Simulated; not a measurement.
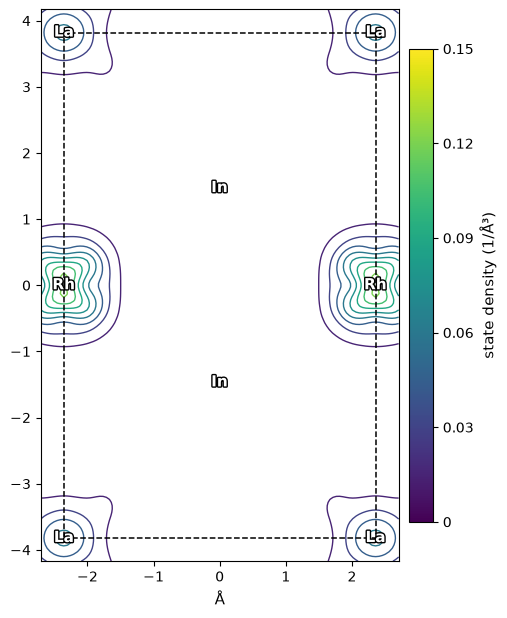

Figure. LaIn5Rh. Density of the Kohn–Sham states from −0.25 to +0.25 eV about the Fermi level (the states at the Fermi level), scaled to one electron a cell: a map on the (100) plane of the conventional cell.

Space group P4/mmm. The cell comes from a database of computed structures, not from a measurement.

Method: DFT PBE, scalar-relativistic, plane waves, PAW.

Core electrons are frozen (PAW), so the fields are smoothed inside the atomic spheres.

Input file:

```
crystal:
  lattice:
    - [4.71134027, 0.0, 0.0]
    - [0.0, 4.71134027, 0.0]
    - [0.0, 0.0, 7.64190701]
  atoms:
    - { symbol: La, position: [0.0, 0.0, 0.0] }
    - { symbol: In, position: [0.5, 0.5, 0.0] }
    - { symbol: In, position: [0.5, 0.0, 0.69223005] }
    - { symbol: In, position: [0.0, 0.5, 0.30776995] }
    - { symbol: In, position: [0.5, 0.0, 0.30776995] }
    - { symbol: In, position: [0.0, 0.5, 0.69223005] }
    - { symbol: Rh, position: [0.0, 0.0, 0.5] }
basis:
  ecutwfc: 500
  fft_grid_basis: typed
kpoints:
  mp_grid: { grid: [8, 8, 6] }
hamiltonian:
  xc: pbe
scf:
  occupations: { method: gaussian, width: 0.05 }
  n_extra_bands: 7
output:
  forces: true
  stress: false
  eigenvalues: true
  bader: false
  write_density: false
  volumetric_format: npy
  band_densities:
    - { e_range: [-0.25, 0.25] }
    - { e_range: [-1.2, 0.0] }
    - { e_range: [0.0, 1.2] }
    - { e_range: [-9.03, -6.0] }
    - { e_range: [-6.0, -3.0] }
    - { e_range: [-14.82, -14.08] }
    - { e_range: [-16.62, -16.39] }
  dos:
    e_range: [-30, 8]
    de: 0.02
    method: { smearing: { sigma: 0.03, scheme: gaussian } }
    projected: { site_lists: { In: [In], La: [La], Rh: [Rh] } }
checkpoint:
  read: start.run
  write: ck
  compress: false
  write_wavefunctions: false
  write_every: 100000
```

Command:

```sh
dft run input.yaml --threads 2 --pin off --max-ram 4096MiB --backend cpu --events-out ev --progress --plain --runs-dir out
```

The picture shows the conventional cell (a = 4.71 Å, b = 4.71 Å, c = 7.64 Å, α = 90.00°, β = 90.00°, γ = 90.00°).

Q: What is the character of these states?

A: Löwdin projections on the PAW files' atomic orbitals give In 5p (45 %), La 5d (15 %) and Rh 4d (15 %).
In space (atomic cells sized by Bader volumes) the density divides as In about 60 %, Rh about 20 % and La about 20 %.

Of two timed runs behind this (inputs of 7 atoms), the shorter took 23 s of wall time and the longer 48 s, on 2 threads of AMD EPYC 7R43 (Zen 3). The hosts were shared, and the program was a development build.
